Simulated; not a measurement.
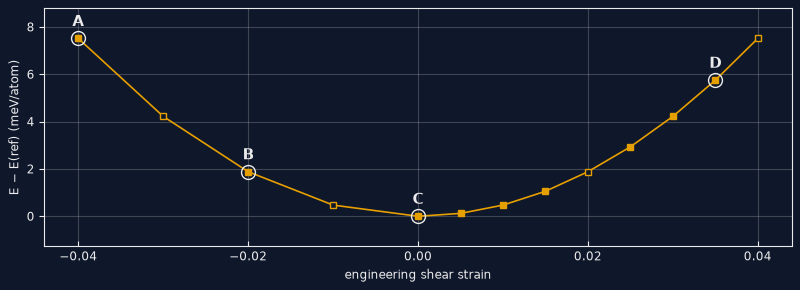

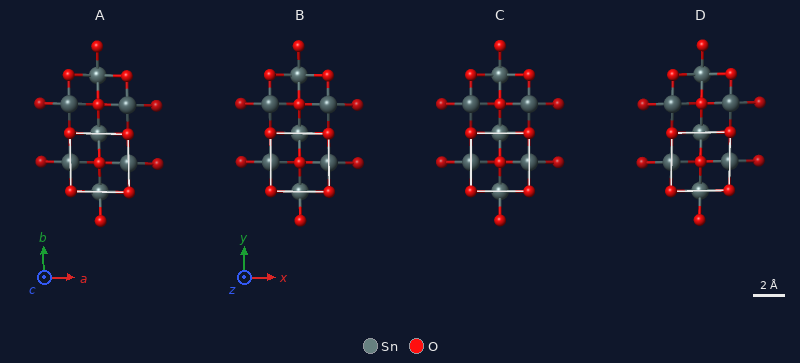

Energy scan for solid SnO (P4/nmm), in which the cell is strained in shear in the xy plane, with the atoms kept at their fractional coordinates. x, y and z are the Cartesian axes of the input. The lettered frames are marked on the plot. Hollow markers are points alike by symmetry, not computed again. A ball-and-stick model of the cell of the calculation, repeated 1 × 2 × 1 with one cell outlined, seen along the c axis.

Theory: DFT PBE, scalar-relativistic, plane waves, PAW. (plane-wave cutoff 420 eV; k-point mesh 12 × 12 × 10; occupations gaussian; smearing width 0.15 eV; no spin polarisation). Energies (free energies at the smearing named) are counted from the cell as listed in its source, which wasn't relaxed.

Describe the profile.

Of the computed points the lowest is at the strain 0.00, 0.00 meV/atom. At the ends of the scan the energy is 7.51 meV/atom (−0.04) and 7.51 meV/atom (0.04). The unrelaxed reference is under a pressure of 4.2 GPa. The distortion takes the space group from P4/nmm to Cmme. At the strain −0.04 the cell of the drawing goes a 3.802 → 3.803 Å, b 3.802 → 3.803 Å, γ 90.0° → 92.3°.

The computed points:

```csv
engineering shear strain,E − E(ref) (meV/atom)
−0.040,7.51
−0.030,4.22
−0.020,1.88
−0.010,0.47
0.000,0.00
0.005,0.12
0.010,0.47
0.015,1.06
0.020,1.88
0.025,2.93
0.030,4.22
0.035,5.75
0.040,7.51
```

Points that are alike by symmetry were computed once.

Limits of the set-up: without a dispersion correction the spacing of layers or molecules that only dispersion holds together is unreliable.

Cost: 9 of the runs behind this (PBE single point; inputs of 4 atoms) took 9.9 to 61 s of wall time each (median 49 s), on one thread of Intel Xeon 6975P-C (Granite Rapids) or Intel Xeon at 2.5 GHz (Skylake/Cascade Lake). Launch command: `dft run input.yaml --threads 1 --pin off --max-ram 2560MiB --backend cpu --events-out ev --progress --plain --runs-dir out`. The hosts were shared, and the program was a development build.
